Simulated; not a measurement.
Run report: HfCl$_{4}$, geometry relaxation (part 1 of 2)

HfCl$_{4}$ (P2/c, 10 atoms in the cell), computed with DFT LDA, scalar-relativistic, plane waves, PAW, no spin polarisation.

The structure derives from an entry of the Crystallography Open Database. It belongs to a series of runs on one base structure; here: relaxed again under DFT LDA, scalar-relativistic, plane waves, PAW.

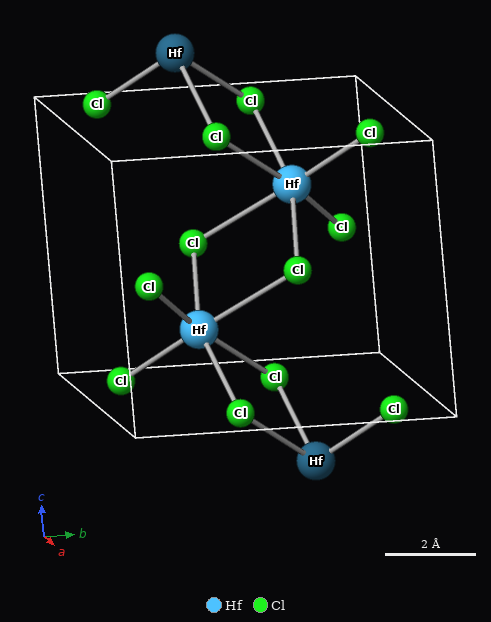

**Figure 1.** The input geometry (ball-and-stick view of the cell of the calculation, seen slightly off an axis; neighbours outside the cell are drawn fainter).

Summary

| quantity | value |
| --- | --- |
| outcome | converged |
| space group (tolerance 0.01 Å) | P2/c (13) |
| electrons treated | 108 |
| free energy | −39324.0291 eV |
| Fermi energy | 5.573 eV |
| gap on the k-point mesh | 3.68 eV |
| pressure | 0.00 GPa |
| final volume | 249.54 Å³ |
| largest force (length of the vector) at the end | 0.001 eV/Å |
| final cell | a = 6.124 Å, b = 7.136 Å, c = 6.040 Å, α = 90.00°, β = 109.03°, γ = 90.00° |
| hardware | 2 threads of Arm Neoverse V2, 24 GiB of memory available, shared host |
| wall time | 2 min (CPU time 3.9 min) |
| peak memory | 0.78 GiB |

Spin–orbit coupling is left out, which matters for Hf.

Input file
```yaml
crystal:
  lattice:
    - [6.3441129259, 0.0, 0.0253699414]
    - [0.0, 7.42650195, 0.0]
    - [-2.0056117814, 0.0, 5.8646651909]
  atoms:
    - { symbol: Hf, position: [0.5, 0.3366955729, 0.25] }
    - { symbol: Hf, position: [0.5, 0.6633044271, 0.75] }
    - { symbol: Cl, position: [0.2728577397, 0.6078852786, 0.0040477862] }
    - { symbol: Cl, position: [0.7271422603, 0.6078852786, 0.4959522138] }
    - { symbol: Cl, position: [0.7271422603, 0.3921147214, 0.9959522138] }
    - { symbol: Cl, position: [0.2728577397, 0.3921147214, 0.5040477862] }
    - { symbol: Cl, position: [0.2455687186, 0.1374376025, 0.0199235206] }
    - { symbol: Cl, position: [0.7544312814, 0.1374376025, 0.4800764794] }
    - { symbol: Cl, position: [0.7544312814, 0.8625623975, 0.9800764794] }
    - { symbol: Cl, position: [0.2455687186, 0.8625623975, 0.5199235206] }
basis:
  ecutwfc: 420
kpoints:
  mp_grid: { grid: [4, 4, 4] }
hamiltonian:
  xc: lda
scf:
  occupations: { method: gaussian, width: 0.02 }
output:
  forces: true
  stress: true
  eigenvalues: true
relax:
  adjacent_minimum: "off"
  f_tol: 0.005
  max_steps: 50
  cell: { stress_tol: 0.05 }
```

Launch command:
```bash
dft run input.yaml --threads 2 --pin off --max-ram 5120MiB --backend cpu --events-out ev --progress --plain --runs-dir out
```

Output
```
Engine: dft, aarch64-unknown-linux-gnu
Pseudopotentials: kind: paw
Pseudopotential: Hf, paw, valence charge 26, recommended cutoff 420 eV (normal), Hf.paw
Pseudopotential: Cl, paw, valence charge 7, recommended cutoff 420 eV (normal), Cl.paw
Functional definition: SPW92
  exchange = slater_x
  correlation = pw_c
Crystal: 10 atoms, lattice volume = 276.689 Å³
Basis set: ecut = 420 eV, 5421 PW (Γ)
Bands: 65, of which v1, the nominal top of the filled ones, is band 54 counted from 1 (53 counted from 0)
Symmetry: 4 space group operations
Space group: P2/c (ITA 13), of the structure as read, at distance tolerance 6.5e-5 Å
k-points: 30 of 64
Non-local potential: Hf, projectors of the file, l = 0: 3, l = 1: 2, l = 2: 2, l = 3: 3
Non-local potential: Cl, projectors of the file, l = 0: 2, l = 1: 2, l = 2: 2
PAW form: soft (Blöchl's): semilocal exchange-correlation on the pseudo side does not see the compensation charge
PAW frozen core: Hf, regenerated for the run's functional, and the local potential with it (the file was generated under x = pbe(κ = 0.804, μ = 0.2195149727645171), c = pbe(β = 0.06672455060314922))
PAW frozen core: Cl, regenerated for the run's functional, and the local potential with it (the file was generated under x = pbe(κ = 0.804, μ = 0.2195149727645171), c = pbe(β = 0.06672455060314922))
PAW one-centre angular grid: Hf, 590 points (default); XC on 64 Gauss nodes
PAW one-centre angular grid: Cl, 110 points (default); XC on 64 Gauss nodes
Initial density: superposition of atomic densities (neutral atoms: chi_scale 0, normalization atom), corrected by the library's trained network
Initial wavefunctions: pseudopotential atomic-orbital guess
Functional: x = slater, c = lda
SCF iter   1: F=—  HF=-39323.941363 eV  |F-HF|=—  |Δ(HF+E_count)|=         —  Δρ=7.91e-3  dr2=3.39e-1  ethr=1.77e-3  ⟨swp⟩=7.5  Hψ=7554  notcnv=0  defer=2
preconditioner: auto → Resta (q_TF=auto, 2.332 Å⁻¹)  ε∞=4.3  [insulator: Δε(μ)=3.563 eV  Ē_g=11.763 eV  σ=0.020 eV  W_gap=1.00  n_scr=64 (ndim 8)  ℏωp=21.4 eV  f_vac=0.141  D(μ)=0.00/eV (n_scr^D=0)  ε∞_Penn≈4.3]
SCF iter   2: F=—  HF=-39323.874214 eV  |F-HF|=—  |Δ(HF+E_count)|=   6.71e-2  Δρ=3.19e-3  dr2=1.59e-2  ethr=3.14e-4  ⟨swp⟩=3.7  Hψ=3234  notcnv=0  defer=150
SCF iter   3: F=—  HF=-39323.870024 eV  |F-HF|=—  |Δ(HF+E_count)|=   4.19e-3  Δρ=1.63e-3  dr2=4.82e-3  ethr=1.48e-5  ⟨swp⟩=2.0  Hψ=3120  notcnv=0  defer=150
SCF iter   4: F=—  HF=-39323.868641 eV  |F-HF|=—  |Δ(HF+E_count)|=   1.38e-3  Δρ=6.76e-4  dr2=9.63e-4  ethr=4.46e-6  ⟨swp⟩=2.0  Hψ=2890  notcnv=0  defer=150
SCF iter   5: F=—  HF=-39323.868414 eV  |F-HF|=—  |Δ(HF+E_count)|=   2.27e-4  Δρ=1.24e-4  dr2=5.60e-5  ethr=8.92e-7  ⟨swp⟩=2.4  Hψ=2792  notcnv=0  defer=150
SCF iter   6: F=—  HF=-39323.868116 eV  |F-HF|=—  |Δ(HF+E_count)|=   2.99e-4  Δρ=4.13e-5  dr2=4.70e-6  ethr=5.19e-8  ⟨swp⟩=2.2  Hψ=3346  notcnv=0  defer=150
SCF iter   7: F=—  HF=-39323.868119 eV  |F-HF|=—  |Δ(HF+E_count)|=   3.27e-6  Δρ=8.06e-6  dr2=3.14e-7  ethr=4.35e-9  ⟨swp⟩=2.0  Hψ=2940  notcnv=0  defer=150
SCF iter   8: F=-39323.868119 eV  HF=-39323.868119 eV  |F-HF|=8.28e-9  |Δ(HF+E_count)|=   1.82e-7  Δρ=3.04e-6  dr2=3.37e-8  ethr=9.26e-11  ⟨swp⟩=10.6  Hψ=8441  notcnv=0
SCF 1 converged in 8 iterations: F = -39323.868119 eV  dr2 = 3.37e-8
  greatest PAW one-centre occupation: 0.998 electrons in one spin orbital (limit 2), on the Hf atom at site 1 (counted from 0), in its partial waves of l = 3
relax step   1: F+E_penalty+E_count = -39323.86811912 eV  Δ(F+E_penalty+E_count) = +0.000e0 eV  max|allowed force component| = 3.698e-1 eV/Å  Δτ_max = 0.0000 Å  P = -2.841 GPa  Ω = 276.689 Å³  (8 SCF iters, dr2 threshold 1.00e-7 eV, accepted)
Crystal: 10 atoms, lattice volume = 250.677 Å³
Basis set: ecut = 420 eV, 4881 PW (Γ)
Initial density: handed on by an earlier stage of this run
Initial wavefunctions: those handed on with the density
iter 1 solved again at ethr=1.29e-3 eV; its pass at ethr=3.10e-3 eV (dr2=1.39e0 eV) is discarded
SCF iter   1: F=—  HF=-39324.293804 eV  |F-HF|=—  |Δ(HF+E_count)|=         —  Δρ=1.18e-2  dr2=1.39e0  ethr=1.29e-3  ⟨swp⟩=1.6  Hψ=8791  notcnv=0
preconditioner: auto → Resta (q_TF=auto, 2.371 Å⁻¹)  ε∞=4.5  [insulator: Δε(μ)=3.417 eV  Ē_g=12.070 eV  σ=0.020 eV  W_gap=1.00  n_scr=60 (ndim 8)  ℏωp=22.5 eV  f_vac=0.077  D(μ)=0.00/eV (n_scr^D=0)  ε∞_Penn≈4.5]
SCF iter   2: F=—  HF=-39324.012887 eV  |F-HF|=—  |Δ(HF+E_count)|=   2.81e-1  Δρ=3.73e-3  dr2=5.80e-2  ethr=1.28e-3  ⟨swp⟩=3.4  Hψ=3320  notcnv=0
SCF iter   3: F=—  HF=-39323.989325 eV  |F-HF|=—  |Δ(HF+E_count)|=   2.36e-2  Δρ=1.63e-3  dr2=1.62e-2  ethr=5.37e-5  ⟨swp⟩=2.7  Hψ=3556  notcnv=0  defer=50
SCF iter   4: F=—  HF=-39323.983437 eV  |F-HF|=—  |Δ(HF+E_count)|=   5.89e-3  Δρ=8.75e-4  dr2=2.87e-3  ethr=1.50e-5  ⟨swp⟩=2.6  Hψ=3841  notcnv=0  defer=55
SCF iter   5: F=—  HF=-39323.982851 eV  |F-HF|=—  |Δ(HF+E_count)|=   5.86e-4  Δρ=2.91e-4  dr2=2.41e-4  ethr=2.66e-6  ⟨swp⟩=2.0  Hψ=3123  notcnv=0  defer=55
SCF iter   6: F=—  HF=-39323.982582 eV  |F-HF|=—  |Δ(HF+E_count)|=   2.69e-4  Δρ=6.43e-5  dr2=1.26e-5  ethr=2.23e-7  ⟨swp⟩=2.1  Hψ=3517  notcnv=0  defer=55
SCF iter   7: F=—  HF=-39323.982589 eV  |F-HF|=—  |Δ(HF+E_count)|=   6.73e-6  Δρ=1.71e-5  dr2=1.15e-6  ethr=1.17e-8  ⟨swp⟩=2.0  Hψ=3340  notcnv=0  defer=55
SCF iter   8: F=-39323.982589 eV  HF=-39323.982589 eV  |F-HF|=3.17e-8  |Δ(HF+E_count)|=   2.51e-7  Δρ=4.17e-6  dr2=5.95e-8  ethr=9.26e-10  ⟨swp⟩=7.9  Hψ=8055  notcnv=0
SCF 2 converged in 8 iterations: F = -39323.982589 eV  dr2 = 5.95e-8
relax step   2: F+E_penalty+E_count = -39323.98258914 eV  Δ(F+E_penalty+E_count) = -1.145e-1 eV  max|allowed force component| = 3.215e-1 eV/Å  Δτ_max = 0.0390 Å  P = +1.624 GPa  Ω = 250.677 Å³  energy of the carried Pulay correction = +1.947e-3 eV  (8 SCF iters, dr2 threshold 1.00e-6 eV, accepted)
Crystal: 10 atoms, lattice volume = 248.719 Å³
Basis set: ecut = 420 eV, 4833 PW (Γ)
iter 1 solved again at ethr=3.47e-5 eV; its pass at ethr=3.10e-3 eV (dr2=3.74e-2 eV) is discarded
SCF iter   1: F=—  HF=-39324.040889 eV  |F-HF|=—  |Δ(HF+E_count)|=         —  Δρ=3.98e-3  dr2=3.72e-2  ethr=3.47e-5  ⟨swp⟩=2.9  Hψ=8846  notcnv=0
preconditioner: auto → Resta (q_TF=auto, 2.374 Å⁻¹)  ε∞=4.5  [insulator: Δε(μ)=3.708 eV  Ē_g=12.032 eV  σ=0.020 eV  W_gap=1.00  n_scr=60 (ndim 8)  ℏωp=22.6 eV  f_vac=0.068  D(μ)=0.00/eV (n_scr^D=0)  ε∞_Penn≈4.5]
SCF iter   2: F=—  HF=-39324.030097 eV  |F-HF|=—  |Δ(HF+E_count)|=   1.08e-2  Δρ=1.75e-3  dr2=6.30e-3  ethr=3.45e-5  ⟨swp⟩=3.6  Hψ=4018  notcnv=0
SCF iter   3: F=—  HF=-39324.028161 eV  |F-HF|=—  |Δ(HF+E_count)|=   1.94e-3  Δρ=4.65e-4  dr2=5.38e-4  ethr=5.83e-6  ⟨swp⟩=2.0  Hψ=3810  notcnv=0
SCF iter   4: F=—  HF=-39324.027741 eV  |F-HF|=—  |Δ(HF+E_count)|=   4.20e-4  Δρ=1.82e-4  dr2=1.52e-4  ethr=4.98e-7  ⟨swp⟩=2.0  Hψ=3259  notcnv=0
SCF iter   5: F=—  HF=-39324.027648 eV  |F-HF|=—  |Δ(HF+E_count)|=   9.31e-5  Δρ=6.72e-5  dr2=1.68e-5  ethr=1.41e-7  ⟨swp⟩=2.1  Hψ=3276  notcnv=0
SCF iter   6: F=—  HF=-39324.027648 eV  |F-HF|=—  |Δ(HF+E_count)|=   6.27e-8  Δρ=2.59e-5  dr2=2.35e-6  ethr=1.55e-8  ⟨swp⟩=2.1  Hψ=3128  notcnv=0
SCF iter   7: F=-39324.027648 eV  HF=-39324.027648 eV  |F-HF|=4.29e-8  |Δ(HF+E_count)|=   2.67e-8  Δρ=5.80e-6  dr2=1.07e-7  ethr=9.26e-10  ⟨swp⟩=6.1  Hψ=8011  notcnv=0
SCF 3 converged in 7 iterations: F = -39324.027648 eV  dr2 = 1.07e-7
relax step   3: F+E_penalty+E_count = -39324.02764790 eV  Δ(F+E_penalty+E_count) = -4.506e-2 eV  max|allowed force component| = 5.475e-2 eV/Å  Δτ_max = 0.0511 Å  P = -0.097 GPa  Ω = 248.719 Å³  energy of the carried Pulay correction = +2.101e-3 eV  (7 SCF iters, dr2 threshold 1.00e-6 eV, accepted)
Crystal: 10 atoms, lattice volume = 251.437 Å³
Basis set: ecut = 420 eV, 4899 PW (Γ)
iter 1 solved again at ethr=1.36e-5 eV; its pass at ethr=3.10e-3 eV (dr2=1.47e-2 eV) is discarded
SCF iter   1: F=—  HF=-39324.033646 eV  |F-HF|=—  |Δ(HF+E_count)|=         —  Δρ=1.35e-3  dr2=1.45e-2  ethr=1.36e-5  ⟨swp⟩=3.0  Hψ=8757  notcnv=0
preconditioner: auto → Resta (q_TF=auto, 2.370 Å⁻¹)  ε∞=4.5  [insulator: Δε(μ)=3.749 eV  Ē_g=12.018 eV  σ=0.020 eV  W_gap=1.00  n_scr=64 (ndim 8)  ℏωp=22.5 eV  f_vac=0.076  D(μ)=0.00/eV (n_scr^D=0)  ε∞_Penn≈4.5]
SCF iter   2: F=—  HF=-39324.030592 eV  |F-HF|=—  |Δ(HF+E_count)|=   3.05e-3  Δρ=5.73e-4  dr2=1.11e-3  ethr=1.34e-5  ⟨swp⟩=2.5  Hψ=3009  notcnv=0
SCF iter   3: F=—  HF=-39324.030277 eV  |F-HF|=—  |Δ(HF+E_count)|=   3.15e-4  Δρ=2.51e-4  dr2=2.64e-4  ethr=1.02e-6  ⟨swp⟩=2.0  Hψ=3119  notcnv=0
SCF iter   4: F=—  HF=-39324.030163 eV  |F-HF|=—  |Δ(HF+E_count)|=   1.14e-4  Δρ=1.36e-4  dr2=5.35e-5  ethr=2.45e-7  ⟨swp⟩=2.2  Hψ=3189  notcnv=0
SCF iter   5: F=—  HF=-39324.029838 eV  |F-HF|=—  |Δ(HF+E_count)|=   3.25e-4  Δρ=4.22e-5  dr2=4.97e-6  ethr=4.95e-8  ⟨swp⟩=2.0  Hψ=2653  notcnv=0
SCF iter   6: F=—  HF=-39324.029838 eV  |F-HF|=—  |Δ(HF+E_count)|=   2.62e-7  Δρ=9.49e-6  dr2=3.66e-7  ethr=4.60e-9  ⟨swp⟩=2.4  Hψ=3491  notcnv=0
SCF iter   7: F=-39324.029839 eV  HF=-39324.029839 eV  |F-HF|=1.09e-8  |Δ(HF+E_count)|=   6.33e-8  Δρ=2.14e-6  dr2=1.70e-8  ethr=1.73e-10  ⟨swp⟩=5.6  Hψ=7589  notcnv=0
SCF 4 converged in 7 iterations: F = -39324.029839 eV  dr2 = 1.70e-8
relax step   4: F+E_penalty+E_count = -39324.02983851 eV  Δ(F+E_penalty+E_count) = -2.191e-3 eV  max|allowed force component| = 1.133e-2 eV/Å  Δτ_max = 0.0160 Å  P = -0.135 GPa  Ω = 251.437 Å³  energy of the carried Pulay correction = +1.887e-3 eV  (7 SCF iters, dr2 threshold 1.87e-7 eV, accepted)
Crystal: 10 atoms, lattice volume = 249.764 Å³
Basis set: ecut = 420 eV, 4855 PW (Γ)
iter 1 solved again at ethr=4.97e-6 eV; its pass at ethr=3.10e-3 eV (dr2=5.36e-3 eV) is discarded
SCF iter   1: F=—  HF=-39324.032221 eV  |F-HF|=—  |Δ(HF+E_count)|=         —  Δρ=7.50e-4  dr2=5.39e-3  ethr=4.97e-6  ⟨swp⟩=2.6  Hψ=8449  notcnv=0
preconditioner: auto → Resta (q_TF=auto, 2.373 Å⁻¹)  ε∞=4.5  [insulator: Δε(μ)=3.678 eV  Ē_g=12.021 eV  σ=0.020 eV  W_gap=1.00  n_scr=64 (ndim 8)  ℏωp=22.5 eV  f_vac=0.071  D(μ)=0.00/eV (n_scr^D=0)  ε∞_Penn≈4.5]
SCF iter   2: F=—  HF=-39324.031076 eV  |F-HF|=—  |Δ(HF+E_count)|=   1.15e-3  Δρ=2.79e-4  dr2=3.36e-4  ethr=4.97e-6  ⟨swp⟩=2.1  Hψ=2431  notcnv=0
SCF iter   3: F=—  HF=-39324.030974 eV  |F-HF|=—  |Δ(HF+E_count)|=   1.02e-4  Δρ=1.18e-4  dr2=6.90e-5  ethr=3.11e-7  ⟨swp⟩=2.0  Hψ=3098  notcnv=0
SCF iter   4: F=—  HF=-39324.030952 eV  |F-HF|=—  |Δ(HF+E_count)|=   2.19e-5  Δρ=6.75e-5  dr2=1.43e-5  ethr=6.39e-8  ⟨swp⟩=2.2  Hψ=3198  notcnv=0
SCF iter   5: F=—  HF=-39324.030641 eV  |F-HF|=—  |Δ(HF+E_count)|=   3.11e-4  Δρ=2.10e-5  dr2=1.21e-6  ethr=1.32e-8  ⟨swp⟩=2.0  Hψ=2669  notcnv=0
SCF iter   6: F=—  HF=-39324.030641 eV  |F-HF|=—  |Δ(HF+E_count)|=   1.61e-7  Δρ=4.33e-6  dr2=6.75e-8  ethr=1.12e-9  ⟨swp⟩=2.0  Hψ=3330  notcnv=0
SCF iter   7: F=-39324.030641 eV  HF=-39324.030641 eV  |F-HF|=1.18e-9  |Δ(HF+E_count)|=   3.23e-8  Δρ=1.30e-6  dr2=6.04e-9  ethr=6.13e-11  ⟨swp⟩=5.5  Hψ=6747  notcnv=0
SCF 5 converged in 7 iterations: F = -39324.030641 eV  dr2 = 6.04e-9
relax step   5: F+E_penalty+E_count = -39324.03064126 eV  Δ(F+E_penalty+E_count) = -8.027e-4 eV  max|allowed force component| = 6.056e-3 eV/Å  Δτ_max = 0.0057 Å  P = +0.012 GPa  Ω = 249.764 Å³  energy of the carried Pulay correction = +2.019e-3 eV  (7 SCF iters, dr2 threshold 6.62e-8 eV, accepted)
Crystal: 10 atoms, lattice volume = 249.552 Å³
Basis set: ecut = 420 eV, 4867 PW (Γ)
iter 1 solved again at ethr=2.66e-7 eV; its pass at ethr=3.10e-3 eV (dr2=2.88e-4 eV) is discarded
SCF iter   1: F=—  HF=-39324.031220 eV  |F-HF|=—  |Δ(HF+E_count)|=         —  Δρ=3.48e-4  dr2=2.54e-4  ethr=2.66e-7  ⟨swp⟩=3.2  Hψ=9011  notcnv=0
preconditioner: auto → Resta (q_TF=auto, 2.373 Å⁻¹)  ε∞=4.5  [insulator: Δε(μ)=3.680 eV  Ē_g=12.023 eV  σ=0.020 eV  W_gap=1.00  n_scr=64 (ndim 8)  ℏωp=22.5 eV  f_vac=0.071  D(μ)=0.00/eV (n_scr^D=0)  ε∞_Penn≈4.5]
SCF iter   2: F=—  HF=-39324.031160 eV  |F-HF|=—  |Δ(HF+E_count)|=   6.00e-5  Δρ=1.82e-4  dr2=5.98e-5  ethr=2.35e-7  ⟨swp⟩=2.2  Hψ=2810  notcnv=0
SCF iter   3: F=—  HF=-39324.031150 eV  |F-HF|=—  |Δ(HF+E_count)|=   1.06e-5  Δρ=3.17e-5  dr2=3.09e-6  ethr=5.54e-8  ⟨swp⟩=2.0  Hψ=3035  notcnv=0
SCF iter   4: F=—  HF=-39324.030835 eV  |F-HF|=—  |Δ(HF+E_count)|=   3.15e-4  Δρ=1.56e-5  dr2=8.73e-7  ethr=2.86e-9  ⟨swp⟩=2.1  Hψ=3426  notcnv=0
SCF iter   5: F=—  HF=-39324.030834 eV  |F-HF|=—  |Δ(HF+E_count)|=   6.33e-7  Δρ=5.63e-6  dr2=8.23e-8  ethr=8.09e-10  ⟨swp⟩=2.0  Hψ=3210  notcnv=0
SCF iter   6: F=—  HF=-39324.030834 eV  |F-HF|=—  |Δ(HF+E_count)|=   1.68e-8  Δρ=1.76e-6  dr2=1.21e-8  ethr=7.62e-11  ⟨swp⟩=2.2  Hψ=3059  notcnv=0
SCF iter   7: F=-39324.030834 eV  HF=-39324.030834 eV  |F-HF|=7.28e-11  |Δ(HF+E_count)|=   2.08e-9  Δρ=4.84e-7  dr2=7.47e-10  ethr=2.12e-12  ⟨swp⟩=4.2  Hψ=6942  notcnv=0
SCF 6 converged in 7 iterations: F = -39324.030834 eV  dr2 = 7.47e-10
relax step   6: F+E_penalty+E_count = -39324.03083394 eV  Δ(F+E_penalty+E_count) = -1.927e-4 eV  max|allowed force component| = 7.684e-3 eV/Å  Δτ_max = 0.0095 Å  P = -0.004 GPa  Ω = 249.552 Å³  energy of the carried Pulay correction = +2.035e-3 eV  (7 SCF iters, dr2 threshold 2.29e-9 eV, accepted)
Crystal: 10 atoms, lattice volume = 249.553 Å³
Basis set: ecut = 420 eV, 4865 PW (Γ)
iter 1 solved again at ethr=2.99e-8 eV; its pass at ethr=3.10e-3 eV (dr2=3.23e-5 eV) is discarded
SCF iter   1: F=—  HF=-39324.031175 eV  |F-HF|=—  |Δ(HF+E_count)|=         —  Δρ=1.20e-4  dr2=2.85e-5  ethr=2.99e-8  ⟨swp⟩=3.1  Hψ=8693  notcnv=0
preconditioner: auto → Resta (q_TF=auto, 2.373 Å⁻¹)  ε∞=4.5  [insulator: Δε(μ)=3.681 eV  Ē_g=12.023 eV  σ=0.020 eV  W_gap=1.00  n_scr=64 (ndim 8)  ℏωp=22.5 eV  f_vac=0.071  D(μ)=0.00/eV (n_scr^D=0)  ε∞_Penn≈4.5]
SCF iter   2: F=—  HF=-39324.031159 eV  |F-HF|=—  |Δ(HF+E_count)|=   1.59e-5  Δρ=5.86e-5  dr2=6.18e-6  ethr=2.64e-8  ⟨swp⟩=2.1  Hψ=2820  notcnv=0
SCF iter   3: F=—  HF=-39324.030848 eV  |F-HF|=—  |Δ(HF+E_count)|=   3.10e-4  Δρ=1.21e-5  dr2=4.17e-7  ethr=5.72e-9  ⟨swp⟩=2.3  Hψ=2846  notcnv=0
SCF iter   4: F=—  HF=-39324.030848 eV  |F-HF|=—  |Δ(HF+E_count)|=   2.96e-8  Δρ=5.78e-6  dr2=1.13e-7  ethr=3.86e-10  ⟨swp⟩=2.0  Hψ=3426  notcnv=0
SCF iter   5: F=—  HF=-39324.030848 eV  |F-HF|=—  |Δ(HF+E_count)|=   1.10e-7  Δρ=2.40e-6  dr2=1.56e-8  ethr=1.05e-10  ⟨swp⟩=2.0  Hψ=3210  notcnv=0
SCF iter   6: F=-39324.030848 eV  HF=-39324.030848 eV  |F-HF|=1.38e-9  |Δ(HF+E_count)|=   2.21e-9  Δρ=6.80e-7  dr2=1.23e-9  ethr=3.42e-12  ⟨swp⟩=4.1  Hψ=6934  notcnv=0
SCF 7 converged in 6 iterations: F = -39324.030848 eV  dr2 = 1.23e-9
relax step   7: F+E_penalty+E_count = -39324.03084828 eV  Δ(F+E_penalty+E_count) = -1.434e-5 eV  max|allowed force component| = 8.752e-3 eV/Å  Δτ_max = 0.0030 Å  P = +0.003 GPa  Ω = 249.553 Å³  energy of the carried Pulay correction = +2.035e-3 eV  (6 SCF iters, dr2 threshold 3.69e-9 eV, accepted)
Crystal: 10 atoms, lattice volume = 249.545 Å³
iter 1 solved again at ethr=2.81e-8 eV; its pass at ethr=3.10e-3 eV (dr2=3.03e-5 eV) is discarded
SCF iter   1: F=—  HF=-39324.031170 eV  |F-HF|=—  |Δ(HF+E_count)|=         —  Δρ=1.10e-4  dr2=3.01e-5  ethr=2.81e-8  ⟨swp⟩=2.3  Hψ=8341  notcnv=0
preconditioner: auto → Resta (q_TF=auto, 2.373 Å⁻¹)  ε∞=4.5  [insulator: Δε(μ)=3.678 eV  Ē_g=12.023 eV  σ=0.020 eV  W_gap=1.00  n_scr=64 (ndim 8)  ℏωp=22.5 eV  f_vac=0.071  D(μ)=0.00/eV (n_scr^D=0)  ε∞_Penn≈4.5]
SCF iter   2: F=—  HF=-39324.031157 eV  |F-HF|=—  |Δ(HF+E_count)|=   1.30e-5  Δρ=4.42e-5  dr2=3.71e-6  ethr=2.78e-8  ⟨swp⟩=2.0  Hψ=3096  notcnv=0
SCF iter   3: F=—  HF=-39324.030854 eV  |F-HF|=—  |Δ(HF+E_count)|=   3.03e-4  Δρ=1.10e-5  dr2=1.26e-7  ethr=3.44e-9  ⟨swp⟩=2.0  Hψ=3505  notcnv=0
SCF iter   4: F=—  HF=-39324.030854 eV  |F-HF|=—  |Δ(HF+E_count)|=   1.08e-8  Δρ=1.63e-6  dr2=1.38e-8  ethr=1.17e-10  ⟨swp⟩=2.8  Hψ=3637  notcnv=0
SCF iter   5: F=-39324.030854 eV  HF=-39324.030854 eV  |F-HF|=6.18e-10  |Δ(HF+E_count)|=   2.56e-9  Δρ=6.54e-7  dr2=2.26e-9  ethr=4.43e-12  ⟨swp⟩=4.0  Hψ=6911  notcnv=0
SCF 8 converged in 5 iterations: F = -39324.030854 eV  dr2 = 2.26e-9
relax step   8: F+E_penalty+E_count = -39324.03085426 eV  Δ(F+E_penalty+E_count) = -5.984e-6 eV  max|allowed force component| = 1.487e-3 eV/Å  Δτ_max = 0.0009 Å  P = -0.001 GPa  Ω = 249.545 Å³  energy of the carried Pulay correction = +2.036e-3 eV  (5 SCF iters, dr2 threshold 4.79e-9 eV, accepted)
Initial wavefunctions: pseudopotential atomic-orbital guess (no wavefunctions were taken with the density)
iter 1 solved again at ethr=6.69e-7 eV; its pass at ethr=3.10e-3 eV (dr2=7.23e-4 eV) is discarded
```
